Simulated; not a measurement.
**Ti2Ga3: a failed or faulty run and its cure**

System: Ti2Ga3 (P4/m, 10 atoms in the cell, total charge +0.5).
Method of run 1: DFT, PBE, plane waves, PAW, no spin polarisation.

The structure derives from an entry of the Crystallography Open Database. Some settings of this run were made unusual or wrong on purpose. Text and figures count atoms from 1; the logs count them from 0 in places.

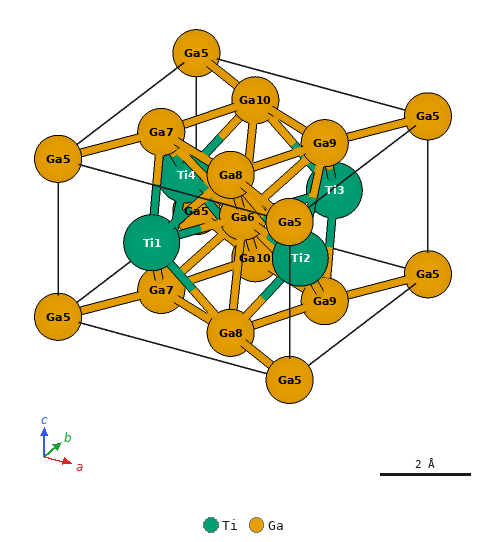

**Figure 1.** The input geometry (ball-and-stick view of the cell of the calculation, seen at an oblique angle; atoms are numbered from 1 in the order of the input).

## Input, run 1
```yaml
crystal:
  lattice:
    - [6.0241566, 0.0, 0.0]
    - [0.0, 6.0241566, 0.0]
    - [0.0, 0.0, 3.9644865]
  atoms:
    - { symbol: Ti, position: [0.3182366332, 0.143998214, 0.5] }
    - { symbol: Ti, position: [0.856001786, 0.3182366332, 0.5] }
    - { symbol: Ti, position: [0.6817633668, 0.856001786, 0.5] }
    - { symbol: Ti, position: [0.143998214, 0.6817633668, 0.5] }
    - { symbol: Ga, position: [0.0, 0.0, 0.0] }
    - { symbol: Ga, position: [0.5, 0.5, 0.5] }
    - { symbol: Ga, position: [0.2164219431, 0.3837393132, 0.0] }
    - { symbol: Ga, position: [0.6162606868, 0.2164219431, 0.0] }
    - { symbol: Ga, position: [0.7835780569, 0.6162606868, 0.0] }
    - { symbol: Ga, position: [0.3837393132, 0.7835780569, 0.0] }
basis:
  ecutwfc: 420
kpoints:
  mp_grid: { grid: [6, 6, 10] }
hamiltonian:
  xc: pbe
scf:
  occupations: { method: gaussian, width: 0.1 }
  max_iter: 50
output:
  forces: true
  eigenvalues: true
  stress: true
total_charge: 0.5
```

Launched with:
```bash
dft run input.yaml --threads 2 --pin off --max-ram 3584MiB --backend cpu --events-out ev --progress --plain --runs-dir out
```

Hardware: 2 threads of Arm Neoverse V1, 16 GiB of memory available, shared host.

## Output, shortened to warnings, some set-up lines, iterations and results (run 1)
```
Basis set: ecut = 420 eV, 2809 PW (Γ), exchange–correlation on 90×90×54 points (8 copies of the dense FFT grid, shifted against one another)
Symmetry: 8 space group operations
k-points: 66 of 360
Initial density: superposition of atomic densities (neutral atoms scaled as one to the charged cell's electrons: chi_scale 0, normalization atom), corrected by the library's trained network
[...]
SCF iter   1: F=—  HF=-32706.625616 eV  |F-HF|=—  |Δ(HF+E_count)|=         —  Δρ=1.91e-2  dr2=3.36e-1  ethr=1.77e-3  ⟨swp⟩=6.0  Hψ=20251  notcnv=0
SCF iter   2: F=—  HF=-32706.518663 eV  |F-HF|=—  |Δ(HF+E_count)|=   1.07e-1  Δρ=6.82e-3  dr2=7.12e-2  ethr=2.68e-4  ⟨swp⟩=2.0  Hψ=9447  notcnv=0  defer=315
SCF iter   3: F=—  HF=-32706.492492 eV  |F-HF|=—  |Δ(HF+E_count)|=   2.62e-2  Δρ=3.41e-3  dr2=2.84e-2  ethr=5.67e-5  ⟨swp⟩=2.0  Hψ=7719  notcnv=0  defer=315
SCF iter   4: F=—  HF=-32706.486863 eV  |F-HF|=—  |Δ(HF+E_count)|=   5.63e-3  Δρ=1.38e-3  dr2=4.16e-3  ethr=2.26e-5  ⟨swp⟩=2.0  Hψ=7782  notcnv=0  defer=315
SCF iter   5: F=—  HF=-32706.487095 eV  |F-HF|=—  |Δ(HF+E_count)|=   2.32e-4  Δρ=3.00e-4  dr2=2.98e-4  ethr=3.31e-6  ⟨swp⟩=2.0  Hψ=7804  notcnv=0  defer=315
SCF iter   6: F=—  HF=-32706.487034 eV  |F-HF|=—  |Δ(HF+E_count)|=   6.11e-5  Δρ=1.02e-4  dr2=2.66e-5  ethr=2.38e-7  ⟨swp⟩=2.0  Hψ=6446  notcnv=0  defer=315
SCF iter   7: F=—  HF=-32706.487003 eV  |F-HF|=—  |Δ(HF+E_count)|=   3.06e-5  Δρ=8.52e-5  dr2=9.79e-6  ethr=2.12e-8  ⟨swp⟩=2.0  Hψ=7849  notcnv=0  defer=315
SCF iter   8: F=—  HF=-32706.486995 eV  |F-HF|=—  |Δ(HF+E_count)|=   8.14e-6  Δρ=1.90e-5  dr2=7.73e-7  ethr=7.80e-9  ⟨swp⟩=2.0  Hψ=7799  notcnv=0  defer=315
SCF iter   9: F=-32706.486995 eV  HF=-32706.486995 eV  |F-HF|=2.74e-8  |Δ(HF+E_count)|=   1.12e-7  Δρ=4.84e-6  dr2=5.66e-8  ethr=7.97e-11  ⟨swp⟩=8.0  Hψ=23051  notcnv=0
SCF 1 converged in 9 iterations: F = -32706.486995 eV  dr2 = 5.66e-8
SCF converged after 9 iterations
Free energy (F): -32706.486995 eV
Harris-Foulkes:  -32706.486995 eV  (|F-HF|=2.74e-8)
Internal energy: -32706.458809 eV  (E = F + TS)
E sigma→0 (E₀):  -32706.472902 eV
Entropy (-TS):   -0.028186 eV (-2.819 meV/atom)
Fermi energy:    14.552613 eV
--- Per-component energies (eV) ---
  E_band       = -408.138244
  E_kinetic    = 1806.530488
  E_local      = -12715.209967  (includes V_loc(G=0)·N_el)
  E_nonlocal   = 2567.119011
  E_hartree    = 5953.871492
  E_xc         = -817.516545
  E_vxc        = -853.261519  (∫ρ·V_xc dr)
  E_paw        = -16106.509546  (= ΣΔE_a)
  E_vpaw       = -3121.062459  (= ΣTr[D̂ρ^β])
  E_aug_tail   = -0.000219  (compensation charges beyond the density's cutoff)
  E_ewald      = -13394.743523
  E_smearing   = -0.028186  (= −TS)
  E_closure    = -0.000000  (closes the sum)
  E_deformation_potential = 11.730457  (in the stress; not in F)
  Σ components = -32706.486995   (vs F -32706.486995, Δ=0.00e0)
--- Forces (eV/Å), atoms counted from 1 ---
  atom   1  Ti    -0.88438460    -2.54760000     0.00000000
  atom   2  Ti     2.54760000    -0.88438460     0.00000000
  atom   3  Ti     0.88438460     2.54760000     0.00000000
  atom   4  Ti    -2.54760000     0.88438460     0.00000000
  atom   5  Ga    -0.00000000     0.00000000     0.00000000
  atom   6  Ga     0.00000000    -0.00000000     0.00000000
  atom   7  Ga    -1.98258142     0.59117888     0.00000000
  atom   8  Ga    -0.59117888    -1.98258142     0.00000000
  atom   9  Ga     1.98258142    -0.59117888     0.00000000
  atom  10  Ga     0.59117888     1.98258142     0.00000000
  max |Σ_I F_I| component: 2.22e-16 eV/Å
--- Stress (GPa, compression-positive) ---
       22.772010      -0.000002       0.000000
        0.000002      22.772010       0.000000
        0.000000       0.000000      19.151502
  P = ⅓ Tr σ = 21.5652 GPa (215.652 kbar)
```

What should be changed in this input?

Answer. The input was spoiled on purpose: a charge that the system can't hold (`total_charge`). So large a charge makes the cell unphysical, and its energy depends on the uniform background. The program still converged; that alone doesn't make its numbers results for the intended system.

A run of the same system that converges differs from this input as follows (lines with − go, lines with + come):
```diff
-  max_iter: 50
-total_charge: 0.5
```

## Output, shortened to warnings, some set-up lines, iterations and results (run 2)
```
Basis set: ecut = 420 eV, 2809 PW (Γ), exchange–correlation on 90×90×54 points (8 copies of the dense FFT grid, shifted against one another)
Symmetry: 8 space group operations
k-points: 66 of 360
Initial density: superposition of atomic densities (neutral atoms: chi_scale 0, normalization atom), corrected by the library's trained network
[...]
SCF iter   1: F=—  HF=-32699.184284 eV  |F-HF|=—  |Δ(HF+E_count)|=         —  Δρ=3.88e-3  dr2=1.18e-2  ethr=1.77e-3  ⟨swp⟩=6.0  Hψ=20282  notcnv=0
SCF iter   2: F=—  HF=-32699.182637 eV  |F-HF|=—  |Δ(HF+E_count)|=   1.65e-3  Δρ=2.05e-3  dr2=4.16e-3  ethr=9.40e-6  ⟨swp⟩=1.0  Hψ=5809  notcnv=0
SCF iter   3: F=—  HF=-32699.182524 eV  |F-HF|=—  |Δ(HF+E_count)|=   1.13e-4  Δρ=5.71e-4  dr2=4.77e-4  ethr=3.30e-6  ⟨swp⟩=2.0  Hψ=7760  notcnv=0
SCF iter   4: F=—  HF=-32699.182346 eV  |F-HF|=—  |Δ(HF+E_count)|=   1.78e-4  Δρ=2.41e-4  dr2=1.00e-4  ethr=3.78e-7  ⟨swp⟩=2.0  Hψ=7800  notcnv=0
SCF iter   5: F=—  HF=-32699.182322 eV  |F-HF|=—  |Δ(HF+E_count)|=   2.43e-5  Δρ=6.15e-5  dr2=8.82e-6  ethr=7.95e-8  ⟨swp⟩=2.0  Hψ=7757  notcnv=0
SCF iter   6: F=—  HF=-32699.182287 eV  |F-HF|=—  |Δ(HF+E_count)|=   3.50e-5  Δρ=1.53e-5  dr2=5.06e-7  ethr=7.00e-9  ⟨swp⟩=2.4  Hψ=6913  notcnv=0
SCF iter   7: F=-32699.182287 eV  HF=-32699.182287 eV  |F-HF|=8.44e-8  |Δ(HF+E_count)|=   4.52e-8  Δρ=6.91e-6  dr2=7.34e-8  ethr=7.94e-11  ⟨swp⟩=8.4  Hψ=22073  notcnv=0
SCF 1 converged in 7 iterations: F = -32699.182287 eV  dr2 = 7.34e-8
SCF converged after 7 iterations
Free energy (F): -32699.182287 eV
Harris-Foulkes:  -32699.182287 eV  (|F-HF|=8.44e-8)
Internal energy: -32699.154149 eV  (E = F + TS)
E sigma→0 (E₀):  -32699.168218 eV
Entropy (-TS):   -0.028138 eV (-2.814 meV/atom)
Fermi energy:    14.666732 eV
--- Per-component energies (eV) ---
  E_band       = -401.204512
  E_kinetic    = 1815.273731
  E_local      = -12713.834025  (includes V_loc(G=0)·N_el)
  E_nonlocal   = 2569.308410
  E_hartree    = 5955.282708
  E_xc         = -822.958883
  E_vxc        = -860.358813  (∫ρ·V_xc dr)
  E_paw        = -16107.482350  (= ΣΔE_a)
  E_vpaw       = -3122.156332  (= ΣTr[D̂ρ^β])
  E_aug_tail   = -0.000218  (compensation charges beyond the density's cutoff)
  E_ewald      = -13394.743523
  E_smearing   = -0.028138  (= −TS)
  E_closure    = -0.000000  (closes the sum)
  Σ components = -32699.182287   (vs F -32699.182287, Δ=0.00e0)
--- Forces (eV/Å), atoms counted from 1 ---
  atom   1  Ti    -0.83738096    -2.44654228     0.00000000
  atom   2  Ti     2.44654228    -0.83738096     0.00000000
  atom   3  Ti     0.83738096     2.44654228     0.00000000
  atom   4  Ti    -2.44654228     0.83738096     0.00000000
  atom   5  Ga    -0.00000000     0.00000000     0.00000000
  atom   6  Ga     0.00000000    -0.00000000     0.00000000
  atom   7  Ga    -2.01519806     0.56880199     0.00000000
  atom   8  Ga    -0.56880199    -2.01519806     0.00000000
  atom   9  Ga     2.01519806    -0.56880199     0.00000000
  atom  10  Ga     0.56880199     2.01519806     0.00000000
  max |Σ_I F_I| component: 5.55e-16 eV/Å
--- Stress (GPa, compression-positive) ---
       19.288579      -0.000001       0.000000
        0.000001      19.288579       0.000000
        0.000000       0.000000      15.621800
  P = ⅓ Tr σ = 18.0663 GPa (180.663 kbar)
```

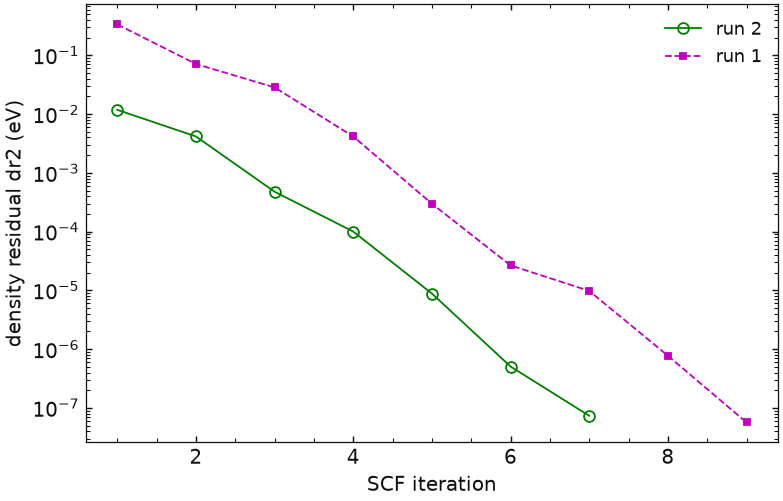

**Figure 2.** Convergence of the two runs: density residual dr2 against the SCF iteration. Run 2 takes 7 iterations in all, and run 1 takes 9.

## The two runs side by side

| quantity | run 1 | run 2 |
| --- | --- | --- |
| outcome | converged | converged |
| free energy per atom (eV) | −3270.6487 | −3269.9182 |
| energy per atom, smearing taken to zero (eV) | −3270.6473 | −3269.9168 |
| gap on the mesh (eV) | 0.00 | 0.00 |
| pressure (GPa) | 21.57 | 18.07 |
| largest force (eV/Å) | 2.697 | 2.586 |
| SCF iterations | 9 | 7 |
| irreducible k-points | 66 | 66 |
| plane waves at Γ | 2809 | 2809 |
| wall time (shared host) | 45 s | 36 s |

The total energies belong to different systems, so their difference says nothing on which is more stable or more accurate. The pressure goes from 21.57 to 18.07 GPa. The largest force goes from 2.697 to 2.586 eV/Å. A charged cell is computed with a uniform neutralising background, so its energy and pressure depend on the cell and aren't those of a real crystal. The SCF takes 7 iterations against 9.

Notes on run 2: The cell is under a pressure of 18.1 GPa at this level, so it is not at its volume of zero pressure.
